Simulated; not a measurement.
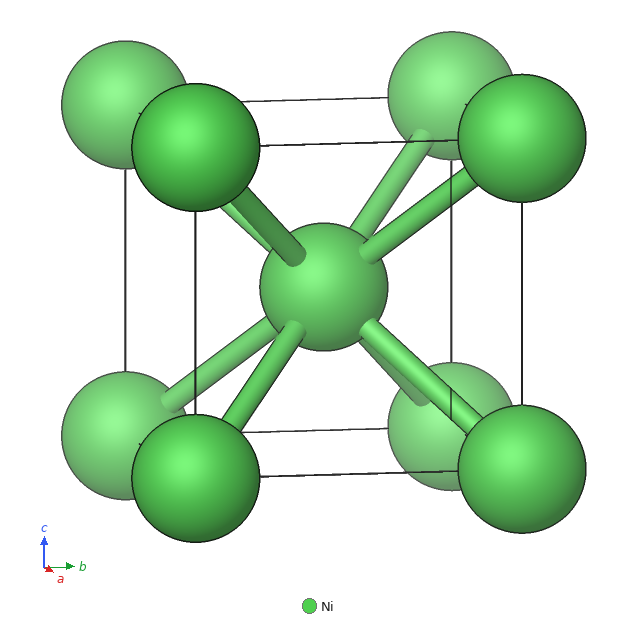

Ball-and-stick representation of a periodic structure, projected slightly off an axis. The frame is the conventional unit cell; atoms at its boundary are shown with their periodic copies.

Edges and angles: a = 2.80 Å, b = 2.80 Å, c = 2.80 Å, α = 90.00°, β = 90.00°, γ = 90.00°.

**Count the atoms in the cell.**

2 (nickel), counting shared atoms by their share.

**Identify the Bravais lattice.**

Body-centred cubic.

**Which space group does it belong to?**

Im-3m (No. 229), with Ni on 2a.

**Which known structure type is this?**

Body-centred cubic (W type).

**What does the coordination shell of Ni look like?**

Eight Ni in a cubic arrangement at about 2.4 Å.

**How is the structure connected?**

The bonds build a three-dimensional framework.

It goes back to a structure listed in the Materials Project. Relaxation method: DFT PBE, scalar-relativistic, plane waves, PAW.

Cost: a run of the PBE cell relaxation behind this took 41 s of wall time on one thread of Arm Neoverse V2. Command: `dft run input.yaml --threads 1 --pin off --max-ram 2560MiB --backend cpu --events-out ev --progress --plain --runs-dir out`. The host was shared, and the program was a development build.
